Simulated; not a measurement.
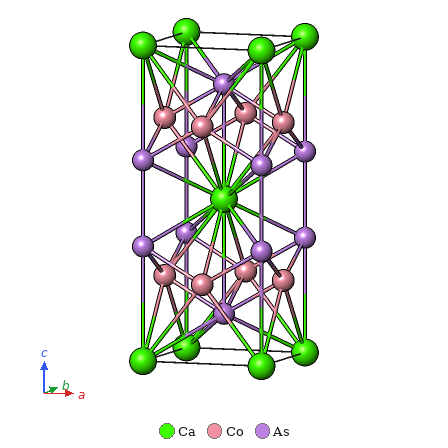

System: CaCo₂As₂, space group I4/mmm (No. 139). The picture shows the conventional cell.

Starting cell:
```xyz
5
Lattice="-2.0044 2.0044 5.0470 2.0044 -2.0044 5.0470 2.0044 2.0044 -5.0470" Properties=species:S:1:pos:R:3 pbc="T T T"
Ca    0.0000    0.0000    0.0000
Co    0.0000    2.0044    2.5235
Co    2.0044    0.0000    2.5235
As    0.0000    0.0000    3.6690
As    0.0000    0.0000    6.4250
```

How it was computed, with an electronic-structure code: volume and cell lengths of one structure relaxed by several density functionals; plane waves with PAW datasets, Γ-centred k mesh. All runs: collinear spin. The state reached is ferromagnetic.

```json
{"setting": "occupations", "value": "Gaussian"}
{"setting": "smearing width", "value": "0.1 eV"}
```

The space group named is that of the starting cell.

What does the calculation give for the volume by functional? The cases: PBE; LDA; PBE+D3(BJ).

LDA gives 15.19 Å³/atom, PBE+D3(BJ) 15.74 Å³/atom and PBE 16.53 Å³/atom.

| functional | volume (Å³/atom) |
| --- | --- |
| PBE | 16.53 |
| LDA | 15.19 |
| PBE+D3(BJ) | 15.74 |

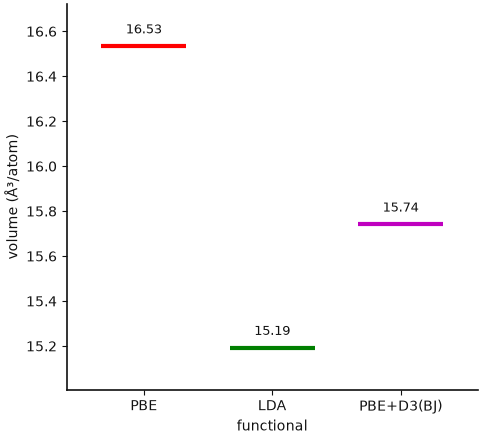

Wall-clock times with 5 atoms in the input, where recorded: PBE+D3(BJ) cell relaxation, 4.4 min; PBE cell relaxation, 5.1 min; LDA cell relaxation, 7.3 min. They ran on 2 threads of Arm Neoverse V1. Each time covers all that its run computed. The hosts were shared, and the program was a development build.
